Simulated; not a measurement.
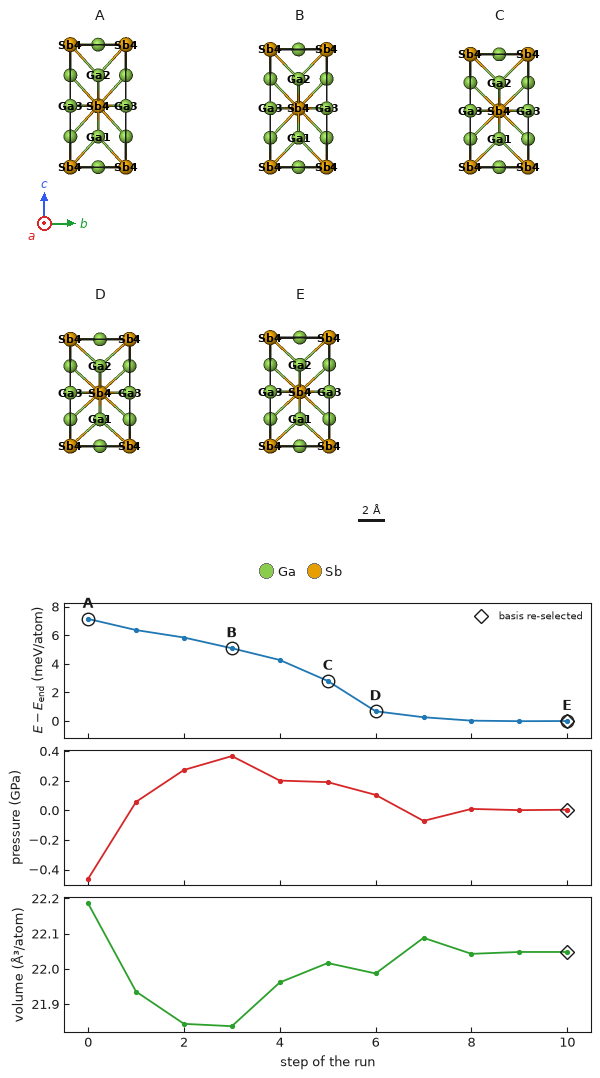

Frames of a relaxation of solid Ga3Sb (set up in I4/mmm), marked on the history of the run. A ball-and-stick model of the conventional cell (2 times the calculation's cell), seen along the a axis. Lengths and directions refer to the drawn axes.

The calculation used an electronic-structure code, DFT PBE, scalar-relativistic, plane waves, PAW. (plane-wave cutoff 420 eV; k-point mesh 14 × 14 × 14; occupations gaussian; smearing width 0.1 eV; no spin polarisation; cell and atoms relaxed; force threshold 0.005 eV/Å; at most 80 steps)

Question: What happens along the run?

Answer: Over 9 accepted moves (10 points after the start) the energy falls by 7.1 meV per atom. All forces vanish by symmetry, so only the cell relaxes. Pressure: −0.46 GPa at the start and 0.00 GPa at the end. At 1 point the geometry stayed and the basis and grid were re-selected for the new cell (energy shift of less than 0.05 meV per atom at most each time). The atoms keep their places relative to the cell (all moves are under 0.005 Å). The volume changes by −0.6 %, with a = b 4.318 → 4.571 Å (+5.9 %), c 9.521 → 8.441 Å (−11.3 %). Among the contacts that change: Ga3–Sb4 3.053 → 3.232 Å, Ga1–Sb4 3.213 → 3.111 Å. Bond angles that change, for instance: Sb4–Ga1–Sb4 84.4° → 94.6°, Sb4–Ga1–Sb4 123.3° → 117.4°. The space group stays I4/mmm (No. 139). Energy changes below include the shifts from bases selected anew. From step 0 to 3: volume −1.6 %, energy −2.1 meV per atom. From step 3 to 5: volume +0.8 %, energy −2.3 meV per atom. From step 5 to 6: volume −0.1 %, energy −2.1 meV per atom. From step 6 to 10: volume +0.3 %, energy −0.7 meV per atom.

| step | E − E(0), meV/atom | pressure, GPa | volume, Å³/atom | note |
| --- | --- | --- | --- | --- |
| 0 | 0.00 | -0.46 | 22.186 |  |
| 1 | -0.78 | 0.06 | 21.936 |  |
| 2 | -1.30 | 0.27 | 21.844 |  |
| 3 | -2.05 | 0.37 | 21.837 |  |
| 4 | -2.87 | 0.20 | 21.962 |  |
| 5 | -4.34 | 0.19 | 22.017 |  |
| 6 | -6.46 | 0.10 | 21.987 |  |
| 7 | -6.88 | -0.07 | 22.088 |  |
| 8 | -7.12 | 0.01 | 22.043 |  |
| 9 | -7.16 | 0.00 | 22.048 |  |
| 10 | -7.15 | 0.00 | 22.048 | same geometry, new basis |

Time and hardware: a run of the PBE cell relaxation behind this (4 atoms in its input) took 3.4 min (wall time) on one thread of AMD EPYC 9R45 (Zen 5), with a peak memory of 0.84 GiB. Launch command: `dft run input.yaml --threads 1 --pin off --max-ram 2560MiB --backend cpu --events-out ev --progress --plain --runs-dir out`. The host was shared, and the program was a development build.
